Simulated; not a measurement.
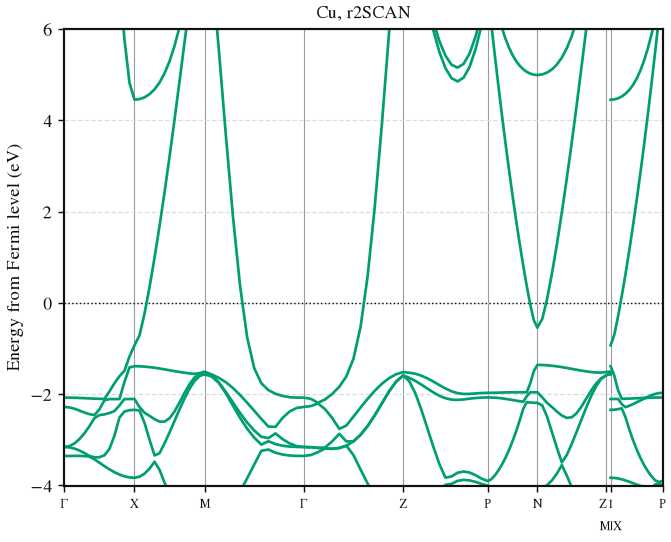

Band structure. Energies are counted from the Fermi level.

**Which Bravais lattice do the labels of the path belong to?**

A body-centred tetragonal lattice: the path Γ–X–M–Γ–Z–P–N–Z1–M|X–P runs through the special points of its Brillouin zone.

System: Cu, space group I4/mmm, 1 atom in the primitive cell.

Space group I4/mmm (No. 139). a = 2.886 Å, b = 2.886 Å, c = 2.752 Å, α = 90.00°, β = 90.00°, γ = 90.00°
```tsv
atom	site	symmetry	x	y	z
Cu	2a	4/mmm	0.0000	0.0000	0.0000
```

Level of theory: r2SCAN, built-in PAW, no spin polarisation, no spin-orbit coupling, 13×13×13 k mesh, 500 eV cutoff, Fermi-Dirac smearing of 0.05 eV.

**Is there a gap at the Fermi level?**

A metal: 1 band crosses the Fermi level along this path.

**On which lines of the path do bands cross the Fermi level?**

Bands cross the Fermi level on X–M, M–Γ, Γ–Z, P–N, N–Z1 and X–P, and not on Γ–X, Z–P and Z1–M.

The PAW data sets were made with another functional. The k mesh is thin for a metal, so its Fermi level is uncertain. This isn't the form of Cu at room conditions, which is fcc. In reduced coordinates of the cell that was run, X is (0, 0, 0.5), M is (−0.5, 0.5, 0.5), Z is (0.477, 0.477, −0.477), P is (0.25, 0.25, 0.25), N is (0, 0.5, 0) and Z1 is (−0.477, 0.523, 0.477).

The r2SCAN band structure behind this needed 3.9 s of wall time on 2 threads of Arm Neoverse V1, with a peak memory of 0.33 GiB. Launch command: `dft run input.yaml --threads 2 --pin off --max-ram 5632MiB --backend cpu --events-out ev --progress --plain --runs-dir out`. The host was shared, so the time is rough. The program was a development build.
